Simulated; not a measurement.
# GaN: geometry relaxation (part 3 of 3)

The same run, continued: GaN (slab, 14 atoms in the cell); DFT PBE, scalar-relativistic, plane waves, PAW, no spin polarisation; cutoff 420 eV, 8×6×1 k-mesh, Gaussian smearing of 0.05 eV. The structure derives from a Materials Project entry. It belongs to a series of runs on one base structure; here: (1 1 0) slab, atoms relaxed.

Geometry of the input (Å; fractional positions):
```
3.2163  0.0000  0.0000
0.0000  4.5485  0.0000
0.0000  0.0000  24.6488
Ga 0.5000  0.5000  0.3043
N  0.0000  0.2500  0.3043
Ga 0.0000  0.0000  0.3695
N  0.5000  0.7500  0.3695
Ga 0.5000  0.5000  0.4348
N  0.0000  0.2500  0.4348
Ga 0.0000  0.0000  0.5000
N  0.5000  0.7500  0.5000
Ga 0.5000  0.5000  0.5652
N  0.0000  0.2500  0.5652
Ga 0.0000  0.0000  0.6305
N  0.5000  0.7500  0.6305
Ga 0.5000  0.5000  0.6957
N  0.0000  0.2500  0.6957
```

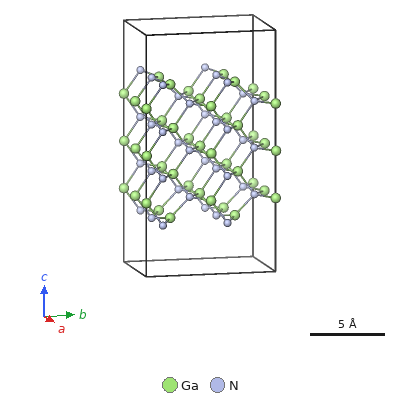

Figure 1. The geometry at step 4 of the log (ball-and-stick view of the 2 × 2 repeat of the cell, with the vacuum cut short, seen slightly off an axis).

## Output, continued
```
  k-point 1: bands = ["-14.5191", "-14.3127", "-14.0786", "-13.8328", "-13.8057", "-13.7888", "-13.7833", "-12.5765", "-12.5745", "-12.5673", "-12.5669", "-12.4949", "-12.4938", "-12.4605", "-12.4324", "-12.4270", "-12.4172", "-12.3938", "-12.3920", "-12.3741", "-12.3698", "-12.3578", "-12.3042", "-12.2853", "-12.2654", "-12.2489", "-12.2450", "-12.2231", "-12.2174", "-12.2146", "-12.1924", "-12.1893", "-12.1494", "-12.1468", "-12.1195", "-12.0983", "-12.0933", "-11.6663", "-10.9475", "-10.6976", "-10.5133", "-10.5065", "-4.8238", "-4.8031", "-4.5461", "-4.0248", "-2.9488", "-2.3536", "-2.0604", "-1.6452", "-1.3621", "-1.1559", "-1.0607", "-1.0391", "-0.5668", "-0.0196", "-0.0048", "0.0648", "0.4614", "0.6629", "0.7553", "0.8419", "1.1407", "3.2929", "3.6773", "4.5829", "4.9758", "5.3905", "5.9480", "6.4679", "6.8383", "7.0160", "7.0844", "7.4242", "7.8484", "8.1576", "8.7647"]
  k-point 2: bands = ["-14.3064", "-14.1799", "-14.0337", "-13.8587", "-13.8507", "-13.8387", "-13.8370", "-12.5561", "-12.5561", "-12.5555", "-12.5550", "-12.4824", "-12.4789", "-12.4348", "-12.4319", "-12.4245", "-12.4100", "-12.3940", "-12.3923", "-12.3758", "-12.3669", "-12.3321", "-12.3078", "-12.2983", "-12.2638", "-12.2636", "-12.2486", "-12.2298", "-12.2050", "-12.1948", "-12.1675", "-12.1442", "-12.1353", "-12.1233", "-12.0910", "-12.0899", "-11.9634", "-11.4539", "-11.2949", "-11.0155", "-10.8354", "-10.7333", "-5.2472", "-5.1462", "-4.2846", "-4.0495", "-3.4157", "-2.4708", "-1.6264", "-1.2511", "-0.9653", "-0.9380", "-0.7245", "-0.3538", "-0.3474", "-0.0598", "0.0875", "0.1682", "0.2395", "0.2653", "0.2750", "0.9291", "0.9535", "4.2078", "4.2787", "4.9285", "5.3348", "5.4257", "6.0173", "6.1584", "6.5645", "6.7509", "7.4443", "7.6643", "8.1054", "8.5779", "8.9371"]
  k-point 19: bands = ["-13.9472", "-13.9017", "-13.8398", "-13.8117", "-13.7410", "-13.6117", "-13.6111", "-12.6120", "-12.6110", "-12.5414", "-12.5367", "-12.4794", "-12.4783", "-12.4265", "-12.3935", "-12.3871", "-12.3823", "-12.3727", "-12.3423", "-12.3197", "-12.3039", "-12.2866", "-12.2718", "-12.2447", "-12.2433", "-12.2210", "-12.2079", "-12.1992", "-12.1746", "-12.1632", "-12.1624", "-12.1396", "-12.1366", "-12.0945", "-12.0938", "-10.8411", "-10.8293", "-10.6289", "-10.5640", "-10.3901", "-10.1849", "-10.0882", "-5.8842", "-5.6446", "-5.5851", "-5.1492", "-4.8344", "-4.6677", "-4.4195", "-2.4577", "-2.4319", "-2.1630", "-2.0664", "-1.5520", "-1.3098", "-1.0461", "-0.9673", "-0.6164", "-0.2723", "-0.2215", "-0.0783", "0.7370", "0.9961", "4.2431", "4.5183", "6.0621", "6.4251", "7.1298", "7.2039", "7.3261", "7.5300", "8.2204", "8.2408", "8.3130", "8.6535", "9.2898", "9.6921"]
--- Relaxed structure (6 steps of the walk, 6 accepted, 0 SCFs on fresh bases) ---
  F+E_penalty+E_count = -29172.24810955 eV   max|allowed force component| = 1.095e-2 eV/Å
  atoms:
    - { symbol: Ga, position: [0.5, 0.45751379307233814, 0.31276950609683907] }
    - { symbol: N, position: [0.0, 0.25784001078666563, 0.3030395958114649] }
    - { symbol: Ga, position: [0.0, 0.004646886978849295, 0.3674990332454948] }
    - { symbol: N, position: [0.5, 0.7597198247430135, 0.3689811624554975] }
    - { symbol: Ga, position: [0.5, 0.5059725565561674, 0.43527673821574525] }
    - { symbol: N, position: [0.0, 0.25590626381663806, 0.43454169493975203] }
    - { symbol: Ga, position: [0.0, 0.008702774907994874, 0.4999999975912342] }
    - { symbol: N, position: [0.5, 0.7580984851222287, 0.5000000025396211] }
    - { symbol: Ga, position: [0.5, 0.5059725500814006, 0.5647232565548693] }
    - { symbol: N, position: [0.0, 0.2559062619488612, 0.5654583087354136] }
    - { symbol: Ga, position: [0.0, 0.004646899611778476, 0.6325009616681875] }
    - { symbol: N, position: [0.5, 0.759719839009555, 0.6310188451387694] }
    - { symbol: Ga, position: [0.5, 0.45751380800499886, 0.6872304964448374] }
    - { symbol: N, position: [0.0, 0.25784004535951005, 0.696960400562274] }
```

## Trajectory as extended XYZ (Å, eV, eV/Å), 6 frames, from step=1 to step=6
```
14
Lattice="3.2163 0.0000 0.0000 0.0000 4.5485 0.0000 0.0000 0.0000 24.6488" Properties=species:S:1:pos:R:3:forces:R:3 step=1 energy=-29171.32837
Ga    1.6081    2.2742    7.5000    0.0000  -2.4070   1.3969
N     0.0000    1.1371    7.5000    0.0000   1.4918  -0.7703
Ga    0.0000    0.0000    9.1081    0.0000   0.4470  -0.4510
N     1.6081    3.4114    9.1081    0.0000   0.6400  -0.4061
Ga    1.6081    2.2742   10.7163    0.0000  -0.3177   0.0181
N     0.0000    1.1371   10.7163    0.0000   0.0471   0.2483
Ga    0.0000    0.0000   12.3244    0.0000   0.1582   0.0000
N     1.6081    3.4114   12.3244    0.0000   0.0394   0.0000
Ga    1.6081    2.2742   13.9325    0.0000  -0.3177  -0.0181
N     0.0000    1.1371   13.9325    0.0000   0.0471  -0.2483
Ga    0.0000    0.0000   15.5406    0.0000   0.4470   0.4510
N     1.6081    3.4114   15.5406    0.0000   0.6400   0.4061
Ga    1.6081    2.2742   17.1488    0.0000  -2.4070  -1.3969
N     0.0000    1.1371   17.1488    0.0000   1.4918   0.7703
14
Lattice="3.2163 0.0000 0.0000 0.0000 4.5485 0.0000 0.0000 0.0000 24.6488" Properties=species:S:1:pos:R:3:forces:R:3 step=2 energy=-29172.06820
Ga    1.6081    2.1409    7.6458    0.0000  -0.9683   0.3140
N     0.0000    1.1062    7.4291    0.0000   1.1018   0.0756
Ga    0.0000    0.0502    9.0793    0.0000  -0.1943  -0.2365
N     1.6081    3.4635    9.1149    0.0000  -0.0708  -0.3955
Ga    1.6081    2.2935   10.7129    0.0000   0.0361   0.2344
N     0.0000    1.1586   10.7164    0.0000   0.0857   0.0694
Ga    0.0000    0.0231   12.3244    0.0000  -0.0260   0.0000
N     1.6081    3.4306   12.3244    0.0000   0.0461   0.0000
Ga    1.6081    2.2935   13.9359    0.0000   0.0361  -0.2344
N     0.0000    1.1586   13.9324    0.0000   0.0857  -0.0694
Ga    0.0000    0.0502   15.5694    0.0000  -0.1943   0.2365
N     1.6081    3.4635   15.5338    0.0000  -0.0708   0.3955
Ga    1.6081    2.1409   17.0030    0.0000  -0.9683  -0.3140
N     0.0000    1.1062   17.2197    0.0000   1.1018  -0.0756
14
Lattice="3.2163 0.0000 0.0000 0.0000 4.5485 0.0000 0.0000 0.0000 24.6488" Properties=species:S:1:pos:R:3:forces:R:3 step=3 energy=-29172.22822
Ga    1.6081    2.0849    7.7104    0.0000  -0.1728  -0.1249
N     0.0000    1.1483    7.4398    0.0000   0.3132   0.1743
Ga    0.0000    0.0414    9.0597    0.0000  -0.2602  -0.0655
N     1.6081    3.4565    9.1010    0.0000   0.0689  -0.0870
Ga    1.6081    2.3041   10.7244    0.0000  -0.0013   0.0986
N     0.0000    1.1638   10.7122    0.0000   0.0489   0.0319
Ga    0.0000    0.0337   12.3244    0.0000   0.0557   0.0000
N     1.6081    3.4479   12.3244    0.0000  -0.0469   0.0000
Ga    1.6081    2.3041   13.9244    0.0000  -0.0013  -0.0986
N     0.0000    1.1638   13.9366    0.0000   0.0489  -0.0319
Ga    0.0000    0.0414   15.5890    0.0000  -0.2602   0.0655
N     1.6081    3.4565   15.5478    0.0000   0.0689   0.0870
Ga    1.6081    2.0849   16.9384    0.0000  -0.1728   0.1249
N     0.0000    1.1483   17.2090    0.0000   0.3132  -0.1743
14
Lattice="3.2163 0.0000 0.0000 0.0000 4.5485 0.0000 0.0000 0.0000 24.6488" Properties=species:S:1:pos:R:3:forces:R:3 step=4 energy=-29172.24593
Ga    1.6081    2.0848    7.7026    0.0000  -0.0332   0.0154
N     0.0000    1.1748    7.4576    0.0000  -0.0067   0.0623
Ga    0.0000    0.0182    9.0505    0.0000   0.1088   0.0370
N     1.6081    3.4577    9.0928    0.0000  -0.0591  -0.0005
Ga    1.6081    2.2984   10.7319    0.0000   0.0247  -0.0461
N     0.0000    1.1633   10.7145    0.0000  -0.0260  -0.1135
Ga    0.0000    0.0394   12.3244    0.0000  -0.0617   0.0000
N     1.6081    3.4455   12.3244    0.0000   0.0449   0.0000
Ga    1.6081    2.2984   13.9169    0.0000   0.0247   0.0461
N     0.0000    1.1633   13.9343    0.0000  -0.0260   0.1135
Ga    0.0000    0.0182   15.5983    0.0000   0.1088  -0.0370
N     1.6081    3.4577   15.5560    0.0000  -0.0591   0.0005
Ga    1.6081    2.0848   16.9462    0.0000  -0.0332  -0.0154
N     0.0000    1.1748   17.1912    0.0000  -0.0067  -0.0623
14
Lattice="3.2163 0.0000 0.0000 0.0000 4.5485 0.0000 0.0000 0.0000 24.6488" Properties=species:S:1:pos:R:3:forces:R:3 step=5 energy=-29172.24811
Ga    1.6081    2.0810    7.7094    0.0000  -0.0054  -0.0037
N     0.0000    1.1728    7.4696    0.0000   0.0036  -0.0085
Ga    0.0000    0.0211    9.0584    0.0000   0.0009  -0.0040
N     1.6081    3.4556    9.0949    0.0000   0.0110   0.0009
Ga    1.6081    2.3014   10.7290    0.0000   0.0000   0.0076
N     0.0000    1.1640   10.7109    0.0000  -0.0054   0.0050
Ga    0.0000    0.0396   12.3244    0.0000  -0.0048   0.0000
N     1.6081    3.4482   12.3244    0.0000  -0.0044   0.0000
Ga    1.6081    2.3014   13.9197    0.0000   0.0000  -0.0076
N     0.0000    1.1640   13.9379    0.0000  -0.0054  -0.0050
Ga    0.0000    0.0211   15.5904    0.0000   0.0009   0.0040
N     1.6081    3.4556   15.5538    0.0000   0.0110  -0.0009
Ga    1.6081    2.0810   16.9394    0.0000  -0.0054   0.0037
N     0.0000    1.1728   17.1792    0.0000   0.0036   0.0085
14
Lattice="3.2163 0.0000 0.0000 0.0000 4.5485 0.0000 0.0000 0.0000 24.6488" Properties=species:S:1:pos:R:3:forces:R:3 step=6 energy=-29172.24811
Ga    1.6081    2.0810    7.7094    0.0000  -0.0055  -0.0037
N     0.0000    1.1728    7.4696    0.0000   0.0036  -0.0084
Ga    0.0000    0.0211    9.0584    0.0000   0.0009  -0.0040
N     1.6081    3.4556    9.0949    0.0000   0.0109   0.0009
Ga    1.6081    2.3014   10.7290    0.0000   0.0000   0.0076
N     0.0000    1.1640   10.7109    0.0000  -0.0054   0.0051
Ga    0.0000    0.0396   12.3244    0.0000  -0.0048   0.0000
N     1.6081    3.4482   12.3244    0.0000  -0.0045   0.0000
Ga    1.6081    2.3014   13.9197    0.0000   0.0000  -0.0076
N     0.0000    1.1640   13.9379    0.0000  -0.0054  -0.0051
Ga    0.0000    0.0211   15.5904    0.0000   0.0009   0.0040
N     1.6081    3.4556   15.5538    0.0000   0.0109  -0.0009
Ga    1.6081    2.0810   16.9394    0.0000  -0.0055   0.0037
N     0.0000    1.1728   17.1792    0.0000   0.0036   0.0084
```

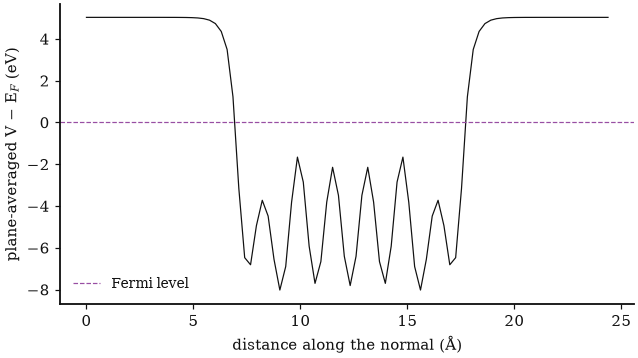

Figure 2. Plane average of the electrostatic potential energy of an electron across the cell, from the Fermi level. The vacuum level lies 5.02 eV above the Fermi level.

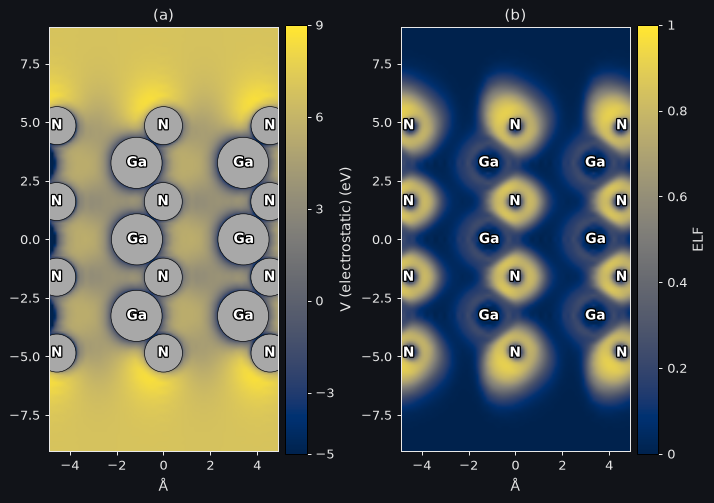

Figure 3. (a) electrostatic potential energy of an electron; (b) ELF on the (100) plane of the calculation cell, a cut from vacuum to vacuum. Grey discs, where drawn, cover atomic cores. Atoms in the plane: N and Ga. Ga–N (1.96 Å): the ELF is about 0.45 at the midpoint. Ga–N (2.01 Å): the ELF is about 0.45 at the midpoint. The plotted fields are those of the smooth pseudo-waves, so they aren't physical inside the PAW spheres.

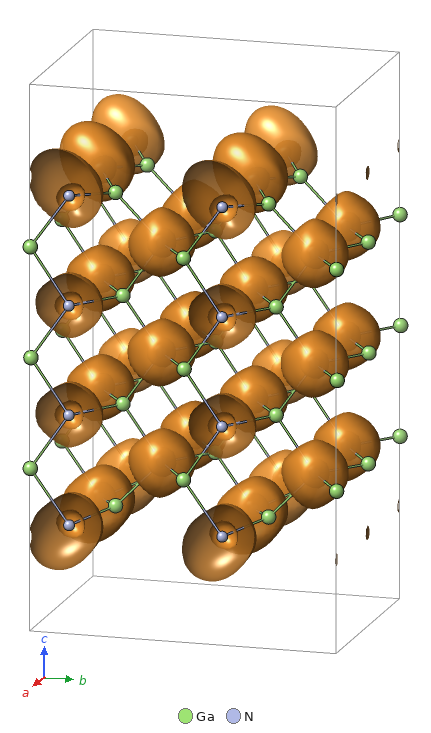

Figure 4. Isosurface of the electron localisation function at 0.65 (orange), seen slightly off an axis. Core shells and regions of very low density are left out. Sticks mark near contacts. Along the contacts the grid gives the following. Ga–N (1.86 Å): the ELF is about 0.50 at the midpoint. Ga–N (1.95 Å): the ELF is about 0.45 at the midpoint.

## Key numbers

| quantity | value |
| --- | --- |
| outcome | converged |
| electrons treated | 126 |
| free energy | −29172.2481 eV |
| vacuum level above the Fermi level, top face | 5.02 eV |
| vacuum level above the Fermi level, bottom face | 5.02 eV |
| Fermi energy | 1.854 eV |
| gap on the k-point mesh | 1.43 eV |
| final volume | 360.59 Å³ |
| vacuum level above the Fermi level (upper face) | 5.02 eV |
| largest force (length of the vector) at the end | 0.011 eV/Å |
| wall time | 12 min |
| peak memory | 0.78 GiB |

## Remarks

Warnings of the run: the exchange-correlation potential is rough where the density is thin.

Hardware: one thread of Intel Xeon at 2.5 GHz (Skylake/Cascade Lake). The host was shared with other jobs. The program was a development build.
